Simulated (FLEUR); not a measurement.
## Sr3SnO: 5 runs along one coordinate

System: Sr3SnO (5 atoms in the cell).
Method: Kohn-Sham DFT of a periodic cell, LDA, all-electron, no spin polarisation (FLEUR MaX-R8.1 (later development tree)).

The 5 runs differ only in the geometry, by an even scaling of the cell at fixed fractional positions. The structure derives from an entry of the Crystallography Open Database.

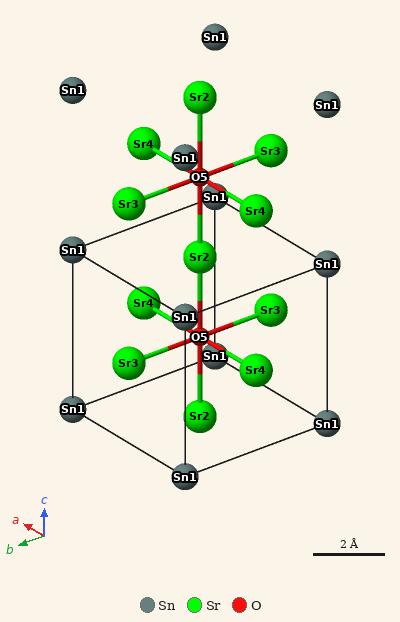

Figure 1. The structure of run 3 (ball-and-stick view of the cell of the calculation, repeated 1 × 1 × 2, seen at an oblique angle; atoms are numbered from 1 in the order of the input).

### Input of run 3
```
<?xml version="1.0" encoding="UTF-8" standalone="no"?>
<fleurInput fleurInputVersion="0.39">
   <comment>
      Sr3SnO                                                                                              
   </comment>
   <calculationSetup>
      <cutoffs Kmax="4.1" Gmax="12.7" GmaxXC="12.7" numbands="0"/>
      <scfLoop itmax="60" minDistance="0.00001" maxIterBroyd="15" imix="Anderson" alpha="0.05" precondParam="0.0" spinf="2.0" sdNocoIR="T"/>
      <coreElectrons ctail="T" frcor="F" kcrel="0" coretail_lmax="0"/>
      <xcFunctional name="vwn" relativisticCorrections="F"/>
      <magnetism jspins="1"/>
      <soc l_soc="F" theta="0.0" phi="0.0" spav="F"/>
      <expertModes spex="0" secvar="F"/>
      <geometryOptimization l_f="F" forcealpha="1.0" forcemix="BFGS" epsdisp="0.00001" epsforce="0.00001"/>
      <ldaU l_linMix="F" mixParam="0.05" spinf="1.0"/>
   </calculationSetup>
   <cell>
      <bzIntegration valenceElectrons="58.0" mode="hist" fermiSmearingEnergy="0.00183747">
         <kPointListSelection listName="default-1"/>
         <!-- k-points included here -->
         <xi:include xmlns:xi="http://www.w3.org/2001/XInclude" href="kpts.xml"> </xi:include>
      </bzIntegration>
      <!-- symmetry operations included here -->
      <xi:include xmlns:xi="http://www.w3.org/2001/XInclude" href="sym.xml"> </xi:include>
      <bulkLattice scale="1.0000000000">
         <bravaisMatrix>
            <row-1>    9.6753977579520001     0.0000000000000000     0.0000000000000000</row-1>
            <row-2>    0.0000000000000000     9.6753977579520001     0.0000000000000000</row-2>
            <row-3>    0.0000000000000000     0.0000000000000000     9.6753977579520001</row-3>
         </bravaisMatrix>
      </bulkLattice>
   </cell>
   <atomSpecies>
      <species name="Tin (Sn)" element="Sn" atomicNumber="50">
         <mtSphere radius="2.66" gridPoints="879" logIncrement="0.015"/>
         <atomicCutoffs lmax="11" lnonsphr="8"/>
         <electronConfig flipSpins="F">
            <coreConfig>(1s1/2) (2s1/2) (2p1/2) (2p3/2) (3s1/2) (3p1/2) (3p3/2) (3d3/2) (3d5/2)</coreConfig>
            <valenceConfig>(4s1/2) (4p1/2) (4p3/2) (5s1/2) (4d3/2) (4d5/2) (5p1/2) (5p3/2)</valenceConfig>
            <stateOccupation state="(5p1/2)" spinUp="0.333333" spinDown="0.333333"/>
            <stateOccupation state="(5p3/2)" spinUp="0.666667" spinDown="0.666667"/>
         </electronConfig>
         <energyParameters s="5" p="5" d="4" f="4"/>
         <lo type="SCLO" l="0" n="4" eDeriv="0"/>
         <lo type="SCLO" l="1" n="4" eDeriv="0"/>
         <lo type="SCLO" l="1" n="4" eDeriv="1"/>
         <lo type="SCLO" l="2" n="4" eDeriv="2"/>
         <lo type="SCLO" l="3" n="4" eDeriv="2"/>
      </species>
      <species name="Strontium (Sr)" element="Sr" atomicNumber="38">
         <mtSphere radius="2.4" gridPoints="817" logIncrement="0.015"/>
         <atomicCutoffs lmax="10" lnonsphr="8"/>
         <electronConfig flipSpins="F">
            <coreConfig>(1s1/2) (2s1/2) (2p1/2) (2p3/2) (3s1/2) (3p1/2) (3p3/2) (3d3/2) (3d5/2)</coreConfig>
            <valenceConfig>(4s1/2) (4p1/2) (4p3/2) (5s1/2)</valenceConfig>
         </electronConfig>
         <energyParameters s="5" p="4" d="4" f="4"/>
         <lo type="SCLO" l="0" n="4" eDeriv="0"/>
         <lo type="HELO" l="1" n="5" eDeriv="0"/>
         <lo type="HELO" l="1" n="5" eDeriv="1"/>
         <lo type="SCLO" l="2" n="4" eDeriv="2"/>
         <lo type="SCLO" l="3" n="4" eDeriv="2"/>
      </species>
      <species name="Oxygen (O)" element="O" atomicNumber="8">
         <mtSphere radius="1.95" gridPoints="665" logIncrement="0.016"/>
         <atomicCutoffs lmax="8" lnonsphr="6"/>
         <electronConfig flipSpins="F">
            <coreConfig>(1s1/2)</coreConfig>
            <valenceConfig>(2s1/2) (2p1/2) (2p3/2)</valenceConfig>
            <stateOccupation state="(2p1/2)" spinUp="0.666667" spinDown="0.666667"/>
            <stateOccupation state="(2p3/2)" spinUp="1.333333" spinDown="1.333333"/>
         </electronConfig>
         <energyParameters s="2" p="2" d="3" f="4"/>
         <lo type="SCLO" l="0" n="2" eDeriv="2"/>
         <lo type="SCLO" l="1" n="2" eDeriv="2"/>
         <lo type="SCLO" l="2" n="3" eDeriv="2"/>
      </species>
   </atomSpecies>
   <atomGroups>
      <atomGroup species="Tin (Sn)">
         <relPos label="                   1">.0000000000 .0000000000 .0000000000</relPos>
         <force calculate="T" relaxXYZ="TTT"/>
      </atomGroup>
      <atomGroup species="Strontium (Sr)">
         <relPos label="                   2">1.000/2.000 1.000/2.000 .0000000000</relPos>
         <relPos label="                   3">1.000/2.000 .0000000000 1.000/2.000</relPos>
         <relPos label="                   4">.0000000000 1.000/2.000 1.000/2.000</relPos>
         <force calculate="T" relaxXYZ="TTT"/>
      </atomGroup>
      <atomGroup species="Oxygen (O)">
         <relPos label="                   5">1.000/2.000 1.000/2.000 1.000/2.000</relPos>
         <force calculate="T" relaxXYZ="TTT"/>
      </atomGroup>
   </atomGroups>
   <output dos="F" band="F" slice="F">
      <checks vchk="F" cdinf="F"/>
      <bandDOS minEnergy="-.5*Htr" maxEnergy="0.5*Htr" sigma="0.015" storeEVData="T"/>
      <vacuumDOS vacdos="F" integ="F" star="F" nstars="0" locx1="0.0" locy1="0.0" locx2="0.0" locy2="0.0" nstm="0" tworkf="0.0"/>
      <unfoldingBand unfoldBand="F" supercellX="1" supercellY="1" supercellZ="1"/>
      <plotting iplot="0" polar="F">
         <plot TwoD="T" vec1="  1.0  0.0  0.0" vec2="  0.0  1.0  0.0" vec3="  0.0  0.0  1.0" zero="  0.0  0.0  0.0" file="plot"/>
      </plotting>
      <chargeDensitySlicing numkpt="0" minEigenval="0.0" maxEigenval="0.0" nnne="0" pallst="F"/>
      <specialOutput eonly="F"/>
      <moessbauerParams electricFieldGradient="T" isomerShift="T" coreHyperfine="T" valenceHyperfine="T"/>
      <magneticCircularDichroism mcd="F" energyLo="-10.0" energyUp="0.0"/>
   </output>
  <!-- We include the file relax.xml here to enable relaxations (see documentation) -->
  <xi:include xmlns:xi="http://www.w3.org/2001/XInclude" href="relax.xml"> <xi:fallback/> </xi:include>
</fleurInput>
```

Command:
```bash
inpgen -f crystal.txt -profile fastHighL; fleur_MPI
```

Run 4 has the same physical settings and fractional positions; its lattice vectors (Å) are:
```
   5.187376    0.000000    0.000000
   0.000000    5.187376    0.000000
   0.000000    0.000000    5.187376
```

### Results, with one run withheld

| run | volume per atom (Å³) | free energy per atom, from the lowest run given (meV) |
| --- | --- | --- |
| 1 | 25.233 | 0.00 |
| 2 | 25.770 | 1.18 |
| 3 | 26.844 | 13.71 |
| 4 | 27.917 | ? |
| 5 | 28.454 | 52.98 |

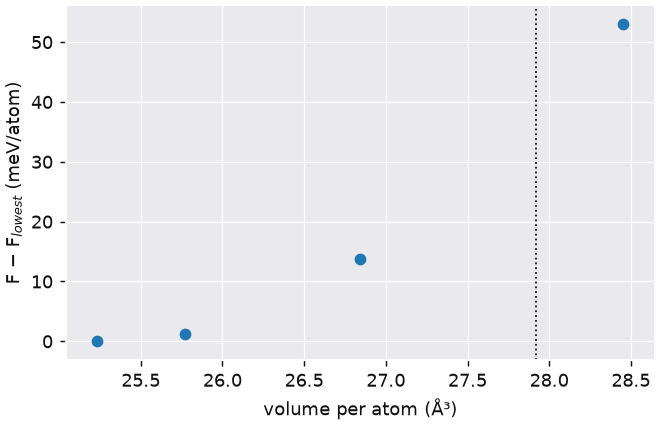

Figure 2. Free energy per atom of the runs given; the dotted line marks run 4.

Estimate the energy of run 4 from the others.

A quadratic polynomial in V^(−2/3) (the Birch–Murnaghan form), fitted to the 4 runs given, misses them by at most 0.01 meV per atom. With x = V^(−2/3) − 0.11242 Å⁻², it reads F = 8.7635 − 4997.9 x + 7.0733e+05 x² (meV per atom). At run 4 it gives 37.51 meV per atom, and the run itself gives 37.55. The fit has its minimum at 25.327 Å³ per atom, where V d²F/dV² gives 53.5 GPa: the bulk modulus at this level, since symmetry fixes the shape and the positions.

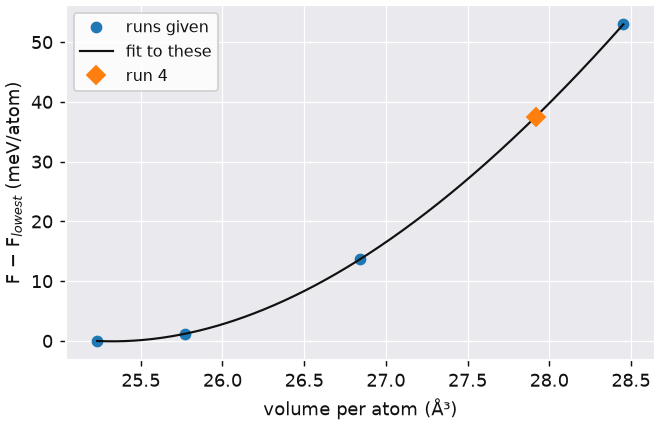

Figure 3. The fit and the withheld run.

### Output (run 4)
```
Welcome to FLEUR        (www.flapw.de)
      MaX-Release 8.1          (www.max-centre.eu)

 ========== k-point set info ==========
 Selected k-point list: default-1
 k-point list type: mesh
 5 x 5 x 5
 Number of k points: 10

 ------------Calculation Setup---------------------------
 Number of MPI-tasks      :            1
 Number of PE/node        :            1
 Number of OMP-threads    :            1
 Most efficient MPI parallelization for:
           1           2           5          10
 Additional eigenvalue parallelization possible
 Number of basis functions:         1284
 Approximate size of matrices (H+S) per k-point:         0.025 GB
 --------------------------------------------------------

 Iteration:     1   Distance:      11.16038712 me/bohr^3

 Iteration:     2   Distance:       9.23254565 me/bohr^3

 Iteration:     3   Distance:       3.58603148 me/bohr^3

 Iteration:     4   Distance:       5.61666937 me/bohr^3

 Iteration:     5   Distance:       0.65756268 me/bohr^3

 Iteration:     6   Distance:       0.47854894 me/bohr^3

 Iteration:     7   Distance:       0.64258698 me/bohr^3

 Iteration:     8   Distance:       0.18431760 me/bohr^3

 Iteration:     9   Distance:       0.16767407 me/bohr^3

 Iteration:    10   Distance:       0.01680507 me/bohr^3

 Iteration:    11   Distance:       0.03371432 me/bohr^3

 Iteration:    12   Distance:       0.00688650 me/bohr^3

 Iteration:    13   Distance:       0.00291068 me/bohr^3

 Iteration:    14   Distance:       0.00104898 me/bohr^3

 Iteration:    15   Distance:       0.00006266 me/bohr^3

 Iteration:    16   Distance:       0.00005800 me/bohr^3

 Iteration:    17   Distance:       0.00002914 me/bohr^3

 Iteration:    18   Distance:       0.00001204 me/bohr^3

 Iteration:    19   Distance:       0.00000588 me/bohr^3

 ********************************************************************
 Run finished successfully
 Stop message:
   all done
 ********************************************************************
```

Cost: 5 timed runs behind this (LDA equation of state; inputs of 5 atoms) took 2.2 to 2.8 min of wall time each (median 2.5 min), on one thread of Arm Neoverse V1. The hosts were shared, so the times are rough.
